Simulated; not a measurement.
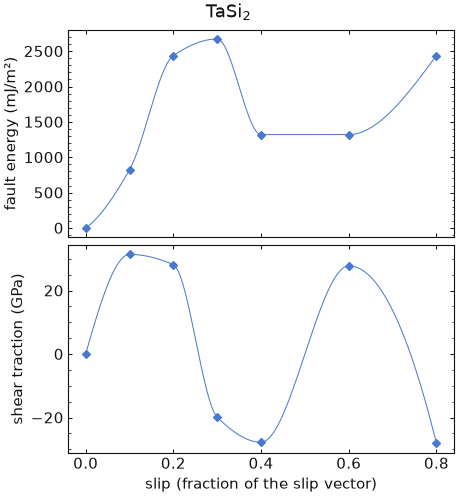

Computed with an electronic-structure code: rigid slide of a crystal across a plane by tilting cell vector c, one fault a cell, unrelaxed, by plane-wave density functional theory with PAW datasets, free energies less that of the undisturbed cell; scalar-relativistic. Level: PBEsol, no spin polarisation.

- wave cutoff: 420 eV
- k mesh: 9×9×3
- occupations: Gaussian
- smearing width: 0.15 eV
- k shift: (0, 0, 0) (mesh steps)
- start: relaxed
- height of the cut: 0 (fraction of cell vector c)
- slip vector: (1, 0) (multiples of cell vectors a and b)

The given structure:
```xyz
18
Lattice="-4.7610 0.0000 0.0000 -2.3805 -4.1231 0.0000 0.0000 0.0000 13.1123" Properties=species:S:1:pos:R:3 pbc="T T T"
Ta   -2.3805    0.0000    1.0929
Ta   -2.3805    0.0000    7.6491
Ta   -1.1902   -2.0616   12.0198
Ta   -1.1902   -2.0616    5.4637
Ta   -3.5707   -2.0616    9.8344
Ta   -3.5707   -2.0616    3.2783
Si   -2.3805   -2.8096    1.0929
Si   -2.3805   -2.8096    7.6491
Si   -3.5180   -3.4664   12.0198
Si   -3.5180   -3.4664    5.4637
Si   -1.1375   -0.6567    9.8344
Si   -1.1375   -0.6567    3.2783
Si   -4.7610   -1.3135    1.0929
Si   -4.7610   -1.3135    7.6491
Si   -3.6235   -0.6567   12.0198
Si   -3.6235   -0.6567    5.4637
Si   -6.0040   -3.4664    9.8344
Si   -6.0040   -3.4664    3.2783
```

Caption: Fault energy and shear traction against slip for TaSi₂, space group P6_422 (No. 181).

The points at slip 0.6 and 0.8 follow from computed ones by symmetry.

The highest fault energy among the points, a lower bound to the barrier to rigid slip along this vector, is 2670 mJ/m² at slip 0.3; a local minimum shows at slip 0.5 or so, which may mark a metastable fault. The shear traction goes from 0.00 GPa at slip 0.0 to −28.16 GPa at 0.8, not monotonically, with a high of 31.40 GPa at 0.1.

Run times: 5 of the runs behind this (PBEsol single point; inputs of 18 atoms) took 17 to 90 s of wall time each (median 75 s), on 2 threads of Intel Xeon Platinum 8559C (Emerald Rapids). Launch command: `dft run input.yaml --threads 2 --pin off --max-ram 5120MiB --backend cpu --events-out ev --progress --plain --runs-dir out`. The hosts were shared, so the times are rough. The program was a development build.
